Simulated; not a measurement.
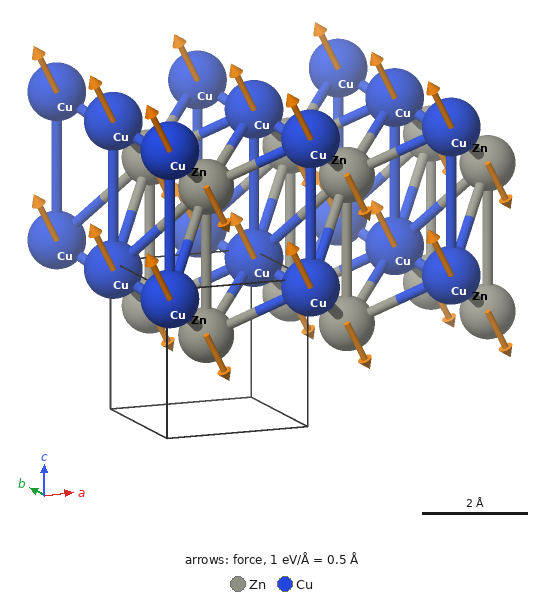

Starting geometry of crystalline ZnCu (set up in P1) with the computed forces as orange arrows. A ball-and-stick model of the cell of the calculation, repeated 3 × 2 × 2 with one cell outlined, seen slightly off an axis.

Case: all atoms moved at random, sigma 0.15 Å for each component; relaxed back.

Method: DFT PBEsol, scalar-relativistic, plane waves, PAW.

Input file:
```yaml
crystal:
  lattice:
    - [2.9078796958, 0.0, 0.0]
    - [0.0, 2.9078796958, 0.0]
    - [0.0, 0.0, 2.9078796958]
  atoms:
    - { symbol: Zn, position: [0.4777096458, 0.4952792909, 0.5613598566] }
    - { symbol: Cu, position: [0.0222903542, 0.0047207091, -0.0613598566] }
basis:
  ecutwfc: 420
kpoints:
  mp_grid: { grid: [12, 12, 12] }
hamiltonian:
  xc: pbesol
scf:
  occupations: { method: gaussian, width: 0.15 }
output:
  forces: true
  stress: true
  eigenvalues: true
relax:
  adjacent_minimum: "off"
  f_tol: 0.01
  max_steps: 80
  cell: { stress_tol: 0.1 }
```

Run as
```bash
dft run input.yaml --threads 1 --pin off --max-ram 2560MiB --backend cpu --events-out ev --progress --plain --runs-dir out
```

> Is this structure relaxed? If not, where do the atoms go?

It isn't relaxed: the largest force vector, on Cu atoms, is 2.22 eV/Å. The atoms end up moving mostly along the starting forces (cosine between the two patterns 0.99). Over 8 accepted moves (10 points after the start) the energy falls by 199 meV per atom. The largest force component goes from 1.9 to under 0.0001 eV/Å. The pressure goes from 9.43 to −0.01 GPa. The line search rejected the trial step at point 5 of the run, counted from 0. The SCF was repeated once at an unchanged geometry on a basis and grid sized afresh for the cell, which shifted the energy by 0.1 meV per atom at most. The largest moves relative to the cell, 0.18 Å, are those of Zn1 and Cu2. Zn1 goes along [1 0 −3]. Largest moves by element: Zn 0.18 Å, Cu 0.18 Å. The drawn cell changes as follows: a 2.908 → 2.966 Å (+2.0 %), b 2.908 → 2.993 Å (+2.9 %), c 2.908 → 2.773 Å (−4.6 %); the volume changes by +0.1 %. Some distances before and after: Zn1–Cu2 2.825 → 2.522 Å, Zn1–Cu2 (another image) 2.234 → 2.522 Å, Zn1–Cu2 (another image) 2.797 → 2.522 Å, Zn1–Cu2 (another image) 2.270 → 2.522 Å. The space group (tolerance 0.01 Å) goes from P1 (No. 1) to Pmmm (No. 47).

The PBEsol cell relaxation behind this (2 atoms in its input) took 9.3 min of wall time on one thread of Arm Neoverse V1, with a peak memory of 0.75 GiB. The host was shared, so the time is rough. The program was a development build.
